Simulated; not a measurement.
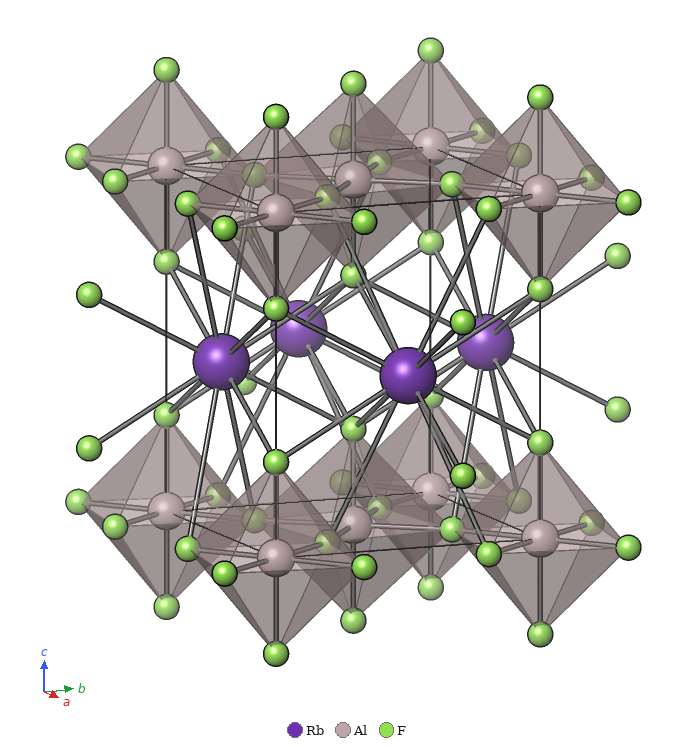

Shown here is a polyhedral view of the crystal, taken slightly off an axis. Thin lines show the conventional unit cell, with boundary atoms drawn in all their periodic places. A few atoms beyond the faces are included. Cell: a = 5.12 Å, b = 5.12 Å, c = 6.27 Å, α = 90.00°, β = 90.00°, γ = 90.00°.

This is a structure as deposited in the Crystallography Open Database, scaled to 99.7 % of the listed volume, not relaxed. It went into a calculation with the program.

### State composition, symmetry and coordination.

The structure is one of RbAlF$_{4}$. The structure has P4/mbm (No. 127) symmetry and a primitive tetragonal lattice. Counting shared atoms by their share gives 2 Rb, 2 Al, 8 F, or 12 atoms. The polyhedra are AlF6 octahedra; they share corners. Every Rb atom has twelve F at about 2.9 to 3.5 Å as neighbours. Each Al atom is coordinated by six F in an octahedral arrangement at about 1.7 to 1.8 Å. F takes two kinds of site: 4g with two Rb and two Al (about 3.5 Å to Rb, 1.8 Å to Al); 4e with four Rb and one Al (about 2.9 Å to Rb, 1.7 Å to Al). With all bonds counted the structure is a three-dimensional framework. Leaving out the bonds to Rb, what remains is AlF4 layers parallel to (001).

Method: DFT, PAW plane waves, r2SCAN; an energy cutoff of 500 eV, a 5×5×4 mesh of k-points, Fermi-Dirac smearing of 0.1 eV, no spin polarisation.

### What is the band gap, if any?

An insulator at this level, with a gap of 8.21 eV on the k-mesh.

### Predict the Bader charges.

Rb +0.92 e; Al +2.65 e; F -0.89 e.

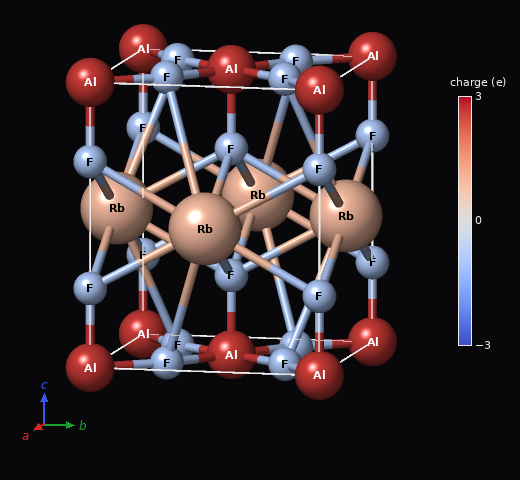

The atoms coloured by those charges. The run's cell of 12 atoms is drawn.

### Is this an equilibrium geometry for the method given?

No. The largest force is 0.46 eV/Å, on F. The pressure is 1.6 GPa, so the cell would expand. The stress isn't hydrostatic: its largest component is 2.6 GPa in size.

Time and hardware: the run behind this (12 atoms in its input) needed 85 s of wall time on one thread (processor not recorded). The program was a development build.
